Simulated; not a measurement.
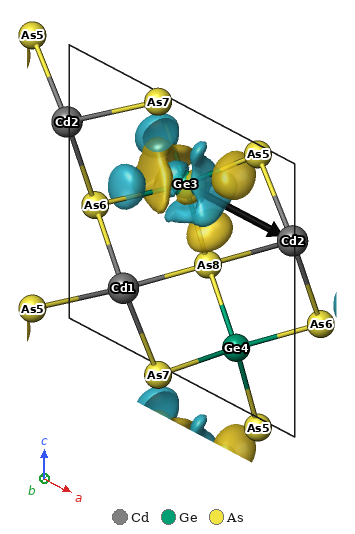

CdGeAs2. Ge3 was moved by 0.15 Å along [1 0 0] in the axes of the cell drawn (arrow, not to scale). Change of the density less the rigid motion of the neutral atom's own density: yellow surfaces at +0.008 and cyan ones at −0.008 e/Å³, in the cell of the calculation (origin moved) seen along the b axis.

Space group I-42d; the calculation finds a residual pressure of about −2 GPa at this fixed cell. The cell comes from a database of computed structures, not from a measurement.

Computed with DFT LDA, scalar-relativistic, plane waves, PAW.

In a PAW calculation such maps are meaningful between the atoms, not at the nuclei.

Q: How do the electrons respond beyond following the atom?

A: About 0.13 e is rearranged in the cell. Outside the cores the largest gain, 0.02 e/Å³, lies 1.1 Å from an arsenic nucleus and 1.3 Å from a germanium one, and the largest loss, 0.02 e/Å³, lies 1.1 Å from an arsenic nucleus and 1.5 Å from a germanium one.

Q: What restoring force does the calculation give for this move?

A: The force on it changes by 1.46 eV/Å along the move, against it: a stiffness of about 9.8 eV/Å² for this sublattice shift.

Time and hardware: of two timed runs behind this (inputs of 8 atoms), the shorter needed 1.8 min of wall time and the longer 3.2 min, on 2 threads of Arm Neoverse N1. Launch command: `dft run input.yaml --threads 2 --pin off --max-ram 4096MiB --backend cpu --events-out ev --progress --plain --runs-dir out`. The hosts were shared with other jobs. The program was a development build.
